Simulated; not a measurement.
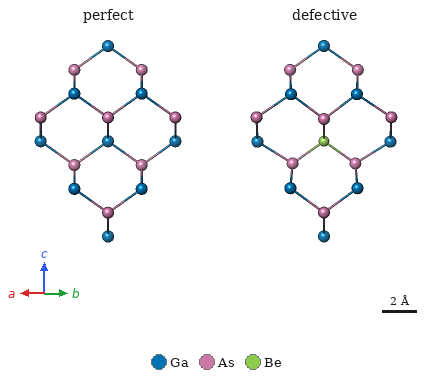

Left: perfect GaAs. Right: the same region with one point defect, after relaxing the atoms in a supercell of 32 sites. A ball-and-stick model of the atoms within 6.0 Å of one point, in a slice 4.2 Å thick across the line of sight, seen along [110].

These are results of an electronic-structure code, DFT LDA, scalar-relativistic, plane waves, PAW, not measurements. Set-up: plane-wave cutoff 420 eV; k-point mesh 3 × 3 × 3; occupations gaussian; smearing width 0.02 eV; no spin polarisation. The cell is small and the k-mesh coarse, so the numbers are rough. A uniform background neutralises the charged cell. The axes drawn are those of the host's conventional cell.

Which defect is it?

A gallium atom is replaced by beryllium.

The charge state of the cell is −1.

How does the lattice respond?

In the host the Ga atom has 4 As at 2.43 Å; the Be atom ends with 4 As at 2.26 Å. Of the host's atoms, an arsenic atom moves furthest from its site, by 0.17 Å.

Wall times with 32 atoms in the input, where recorded: LDA single point, 30 s; LDA relaxation, 5.6 min. They ran on 4 threads of Intel Xeon at 2.7 GHz. The times give a sense of scale, and aren't a controlled comparison. The machines were shared, and the program was a development build.
